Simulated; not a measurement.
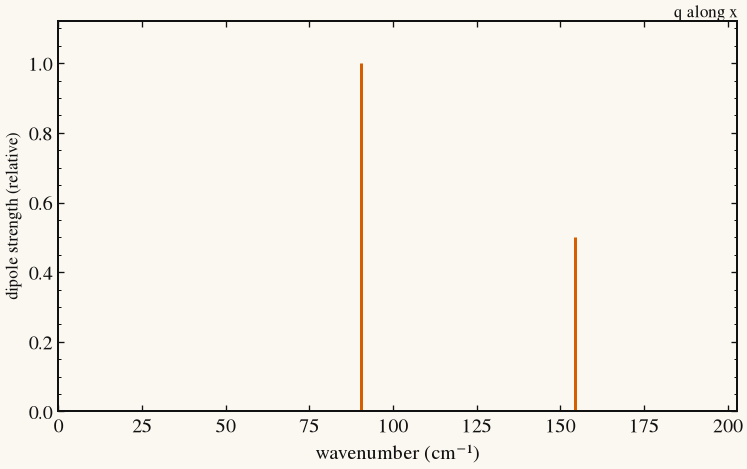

The figure shows the polar optical modes, transverse and longitudinal, approaching the zone centre along x. The spectrum is scaled to its strongest line.

How it was computed, with an electronic-structure code: optical phonons of an insulator on the approach to the zone centre along x, y and z with the field of polar modes, imaginary frequencies are negative; plane waves with PAW datasets. Level: PBE, no spin polarisation.

Question: For which of these solids was it computed?
A. LiCl, Fm-3m (No. 225), 17.7 Å³/atom
B. Na₂Se, Fm-3m (No. 225), 25.5 Å³/atom
C. CsCl, Pm-3m (No. 221), 35.1 Å³/atom

Answer: C, CsCl: strongest line at 90.5, highest clear line at 154.4 cm⁻¹. The others give: LiCl, strongest line at 141.8, highest clear line at 371.3 cm⁻¹; Na₂Se, strongest line at 166.4, highest clear line at 220.9 cm⁻¹.

Timing: 3 timed runs behind this (PBE phonon) needed 16 s to 3.9 min of wall time each, on one thread (processor not recorded). The program was a development build.
